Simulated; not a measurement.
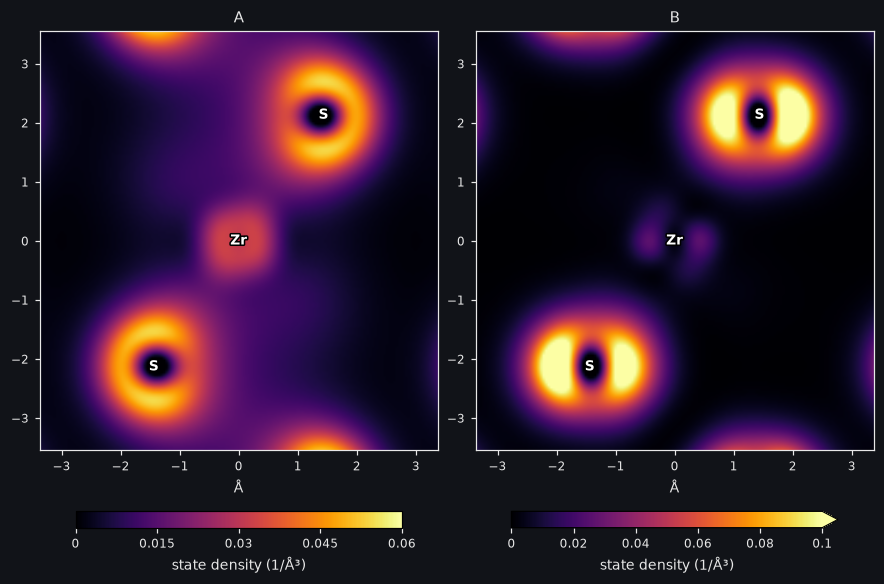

ZrS2: densities of the states in two energy windows, on the (110) plane of the conventional cell.

Space group P-3m1. The cell comes from a database of computed structures, not from a measurement.

All numbers below come from an electronic-structure code, DFT PBE, scalar-relativistic, plane waves, PAW.

The plotted fields are those of the smooth pseudo-waves, so they aren't physical inside the PAW spheres.

Q: The windows, about the valence-band maximum, are −4.3 to −2.9 eV and −0.6 to 0.0 eV. Which panel shows which?

A: Panel A: −4.3 to −2.9 eV, the lower third of the upper valence band, mainly S 3p (70 %) and Zr 4d (25 %).
Panel B: −0.6 to 0.0 eV, the top of the valence band, mainly S 3p (95 %).
The characters are Löwdin shares on a minimal set of atomic orbitals.

Timing: of two timed runs behind this (inputs of 3 atoms), the shorter needed 2.3 s of wall time and the longer 26 s, on 2 threads of Intel Xeon Platinum 8259CL (Skylake/Cascade Lake). The hosts were shared, and the program was a development build.
